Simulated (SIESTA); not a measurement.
**MnRh: 7 runs along one coordinate**

System: MnRh (Pm-3m, 2 atoms in the cell).
Method: Kohn-Sham DFT of a periodic cell, PBEsol, PseudoDojo 0.4 standard, converted to PSML, spin-polarised (SIESTA 5.4.2).

The 7 runs differ only in the geometry, by an even scaling of the cell at fixed fractional positions. The structure derives from an entry of the Crystallography Open Database.

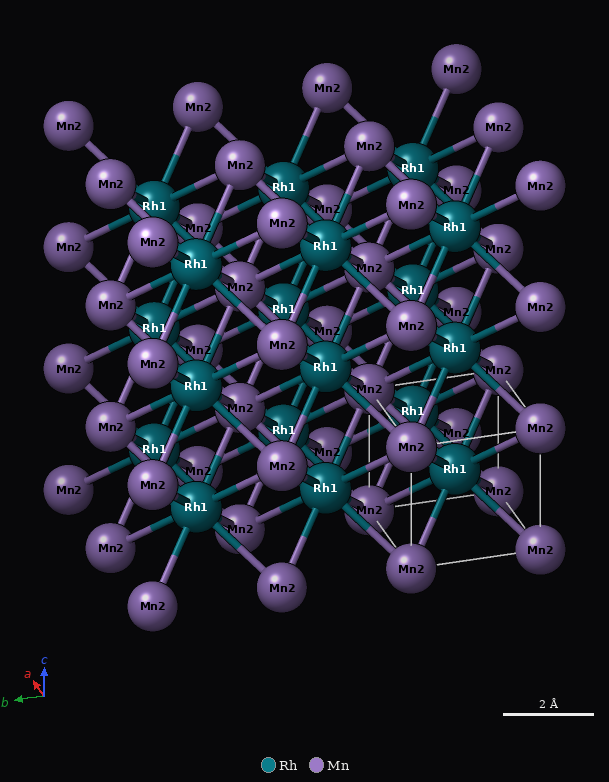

Figure 1. The structure of run 4 (ball-and-stick view of the cell of the calculation, repeated 2 × 3 × 3, seen at an oblique angle; atoms are numbered from 1 in the order of the input). An atom can appear more than once, as a periodic image.

### Input of run 4
```
SystemName                      MnRh
SystemLabel                     MnRh
NumberOfSpecies                 2
NumberOfAtoms                   2
%block ChemicalSpeciesLabel
  1  45 Rh
  2  25 Mn
%endblock ChemicalSpeciesLabel

LatticeConstant                 1.0 Ang
%block LatticeVectors
     3.0440000000     0.0000000000     0.0000000000
     0.0000000000     3.0440000000     0.0000000000
     0.0000000000     0.0000000000     3.0440000000
%endblock LatticeVectors
AtomicCoordinatesFormat         Fractional
%block AtomicCoordinatesAndAtomicSpecies
     0.5000000000     0.5000000000     0.5000000000  1  Rh
     0.0000000000     0.0000000000     0.0000000000  2  Mn
%endblock AtomicCoordinatesAndAtomicSpecies

%block kgrid.MonkhorstPack
    9   0   0  0.0
    0   9   0  0.0
    0   0   9  0.0
%endblock kgrid.MonkhorstPack
XC.Functional                   GGA
XC.Authors                      PBEsol
PAO.BasisSize                   DZP
PAO.EnergyShift                 0.003 Ry
Mesh.Cutoff                     800 Ry
Spin                            polarized
%block DM.InitSpin
    1   0.600
    2   4.000
%endblock DM.InitSpin
OccupationFunction              FD
ElectronicTemperature           0.05 eV
MaxSCFIterations                200
SCF.MustConverge                false
SCF.Mixer.Method                Pulay
SCF.Mixer.Weight                0.1
SCF.Mixer.History               10
SCF.DM.Tolerance                5.0e-05
SCF.H.Tolerance                 1.0e-03 eV
WriteForces                     true
Charge.Mulliken                 end
Charge.Hirshfeld                end
Charge.Voronoi                  end
SaveRho                         true
SaveElectrostaticPotential      true
%block PAO.Basis
  Rh 5
  n=4 0 2
    2.902 0.000
  n=5 0 2
    8.361 0.000
  n=4 1 2
    3.313 0.000
  n=5 1 1
    8.361
  n=4 2 2
    5.613 0.000
  Mn 5
  n=3 0 2
    2.738 0.000
  n=4 0 2
    7.595 0.000
  n=3 1 2
    3.070 0.000
  n=4 1 1
    7.595
  n=3 2 2
    5.098 0.000
%endblock PAO.Basis
```

Command:
```bash
siesta < MnRh.fdf > MnRh.out 2>&1
```

Run 3 has the same physical settings and fractional positions; its lattice vectors (Å) are:
```
   3.023570    0.000000    0.000000
   0.000000    3.023570    0.000000
   0.000000    0.000000    3.023570
```

### Results, with one run withheld

```tsv
run	volume per atom (Å³)	free energy per atom, from the lowest run given (meV)	pressure (GPa)
1	13.257	0.44	2.59
2	13.539	0.00	−1.92
3	13.821	?	?
4	14.103	19.66	−9.19
5	14.385	38.78	−12.58
6	14.667	63.40	−15.16
7	14.949	92.10	−17.44
```

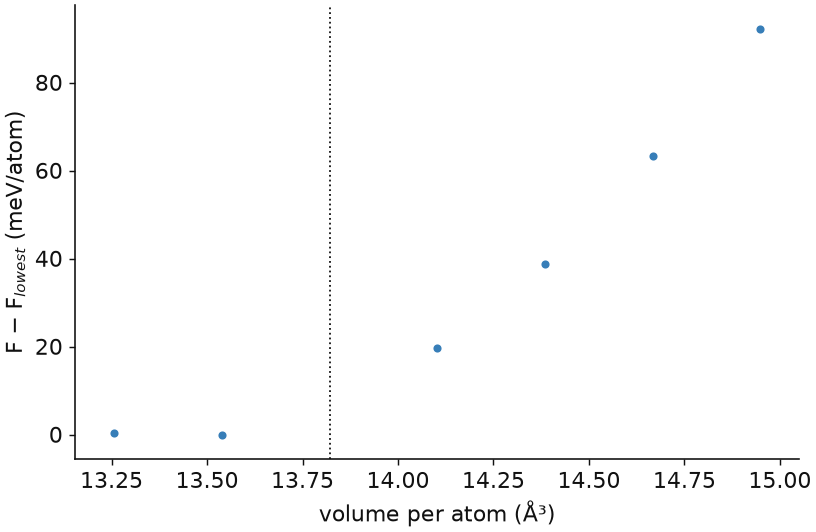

Figure 2. Free energy per atom of the runs given; the dotted line marks run 3.

Estimate the energy of run 3 from the others.

A cubic polynomial in V^(−2/3) (the Birch–Murnaghan form), fitted to the 6 runs given, misses them by at most 0.22 meV per atom. With x = V^(−2/3) − 0.17110 Å⁻², it reads F = 21.332 − 7381.2 x + 6.1231e+05 x² + 5.0906e+05 x³ (meV per atom). At run 3 it gives 6.56 meV per atom, and the run itself gives 6.63. The slope of the fit gives a pressure −dF/dV of −5.72 GPa there, and the run prints −5.55 GPa. The two needn't agree exactly: the fit is approximate, and the printed stress carries an error of its own. The fit has its minimum at 13.419 Å³ per atom, where V d²F/dV² gives 207 GPa: the bulk modulus at this level, since symmetry fixes the shape and the positions.

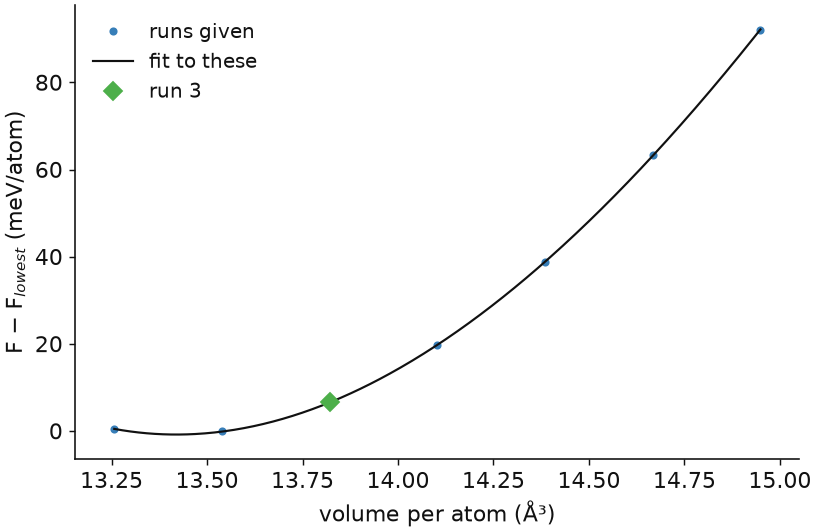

Figure 3. The fit and the withheld run.

### Some lines of the output (run 3)
```
[...]
outcell: Cell volume (Ang**3)        :     27.6414
stepf: Fermi-Dirac step function
siesta: Etot    =     -6146.505018
siesta: FreeEng =     -6146.522697
        iscf     Eharris(eV)        E_KS(eV)     FreeEng(eV)     dDmax    Ef(eV) dHmax(eV)
siesta: E_KS(eV) =            -6149.3858
siesta: E_KS - E_eggbox =     -6149.3858
siesta: Etot    =     -6149.385836
siesta: FreeEng =     -6149.402256
siesta:         Fermi =      -5.142999
siesta: Cell volume =         27.641399 Ang**3
    Orbital volume contribution        =           2.236922 eV
```

Notes: Points of doubt noted for this run: mulliken charges of long orbitals. With a small basis of atomic orbitals these values can differ much from converged plane-wave results.

Time and hardware: 7 timed runs behind this (PBEsol single point; inputs of 2 atoms) took 1.8 to 2.2 min of wall time each (median 2 min), on one thread of Arm Neoverse V2. The hosts were shared with other jobs, which can slow a run.
